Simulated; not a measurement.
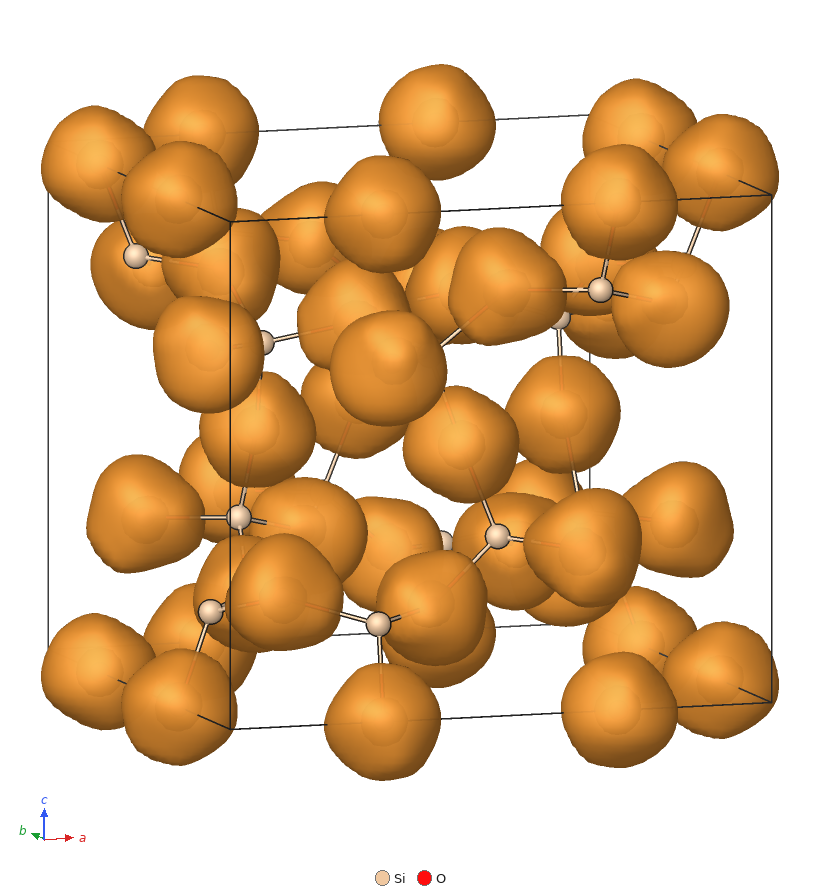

SiO2. Isosurface of the electron localisation function at 0.7 (orange), seen slightly off an axis. Only the valence region is drawn (cores and ρ < 0.01 e/Å³ removed). Sticks mark near contacts.

Space group I-42m; a cell that goes back to a database of computed crystals (as listed there, or changed since), not necessarily the ambient phase; not relaxed (largest force 0.4 eV/Å); computed pressure about 5 GPa in this cell.

Method: DFT, PBE, plane-wave PAW, default files, scalar-relativistic, frozen cores not responding.

In a PAW calculation such maps are meaningful between the atoms, not at the nuclei.

Input

```
crystal:
  lattice:
    - [-4.5798011975, 4.5798011975, 4.1155784219]
    - [4.5798011975, -4.5798011975, 4.1155784219]
    - [4.5798011975, 4.5798011975, -4.1155784219]
  atoms:
    - { symbol: Si, position: [0.75543276, 0.11319685, 0.23211066] }
    - { symbol: Si, position: [0.88108619, 0.5233221, 0.76788934] }
    - { symbol: Si, position: [0.11319685, 0.75543276, 0.23211066] }
    - { symbol: Si, position: [0.4766779, 0.24456724, 0.35776409] }
    - { symbol: Si, position: [0.88680315, 0.11891381, 0.64223591] }
    - { symbol: Si, position: [0.5233221, 0.88108619, 0.76788934] }
    - { symbol: Si, position: [0.24456724, 0.4766779, 0.35776409] }
    - { symbol: Si, position: [0.11891381, 0.88680315, 0.64223591] }
    - { symbol: O, position: [0.28333307, 0.0, 0.28333307] }
    - { symbol: O, position: [0.9167487, 0.62593563, 0.0] }
    - { symbol: O, position: [0.63068491, 0.2378251, 0.25333888] }
    - { symbol: O, position: [0.71666693, 0.0, 0.71666693] }
    - { symbol: O, position: [0.62593563, 0.9167487, 0.0] }
    - { symbol: O, position: [0.62265397, 0.36931509, 0.60714019] }
    - { symbol: O, position: [0.36931509, 0.62265397, 0.60714019] }
    - { symbol: O, position: [0.0832513, 0.0832513, 0.70918693] }
    - { symbol: O, position: [0.98448622, 0.37734603, 0.74666112] }
    - { symbol: O, position: [0.0, 0.71666693, 0.71666693] }
    - { symbol: O, position: [0.2378251, 0.63068491, 0.25333888] }
    - { symbol: O, position: [0.01551378, 0.7621749, 0.39285981] }
    - { symbol: O, position: [0.0, 0.28333307, 0.28333307] }
    - { symbol: O, position: [0.7621749, 0.01551378, 0.39285981] }
    - { symbol: O, position: [0.37406437, 0.37406437, 0.29081307] }
    - { symbol: O, position: [0.37734603, 0.98448622, 0.74666112] }
kpoints:
  mp_grid: { grid: [4, 4, 4] }
scf:
  occupations: { method: fermi_dirac, width: 0.02 }
hamiltonian:
  xc: pbe
  pseudopotentials: { kind: paw, frozen_core: stored }
output:
  forces: true
  stress: true
  populations: true
  efg: { quadrupole_moments_barn: { O: -0.02558 }, contact_densities: true }
  write_density: true
  write_potential: true
  elf: true
  volumetric_format: npy
```

Run with:

```sh
dft run input.yaml --threads 1 --pin off --max-ram 2560MiB --backend cpu --events-out ev --progress --plain --runs-dir out
```

Below, planes, directions and counts refer to the conventional cell (a = 9.16 Å, b = 9.16 Å, c = 8.23 Å, α = 90.00°, β = 90.00°, γ = 90.00°).

**Where are the electrons localised?**

At this value the surface marks out 32 regions on O in which the atom's valence shell and bonds are merged, counted in one cell of 48 atoms. Regions shared between cells count once.

Values along some short contacts:
Si–O (1.61 Å): the ELF peaks at about 0.85 between the atoms: a shared but strongly polarised pair.

The run behind this (24 atoms in its input) needed 61 s of wall time on one thread of Arm Neoverse V1. The host was shared, and the program was a development build.
